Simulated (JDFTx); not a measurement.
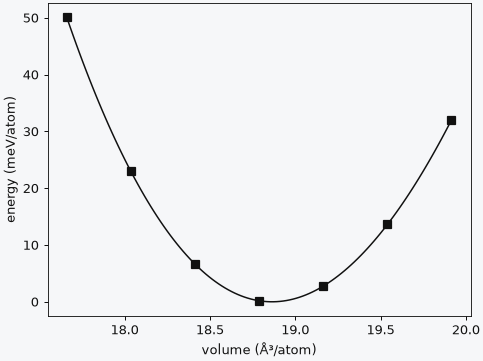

The picture above shows the energy against volume.

Method: plane-wave DFT, no spin polarisation; energies at scaled volumes of the given cell, shape and fractions fixed, counted from the fit's minimum, third-order Birch-Murnaghan fit (JDFTx 1.7.0 (patched build)). Level: PBE.

For which of these solids was it computed?
A. Ta, Fm-3m (No. 225)
B. Cs, Fm-3m (No. 225)
C. TaN, Fm-3m (No. 225)

Answer. A, Ta: energy from 0.17 meV/atom to 50.07 meV/atom, V0 18.86 Å³/atom, B0 190 GPa. The others give: Cs, energy from 0.01 meV/atom to 6.26 meV/atom, V0 118.6 Å³/atom, B0 2 GPa; TaN, energy from 0.28 meV/atom to 42.03 meV/atom, V0 10.76 Å³/atom, B0 329 GPa.
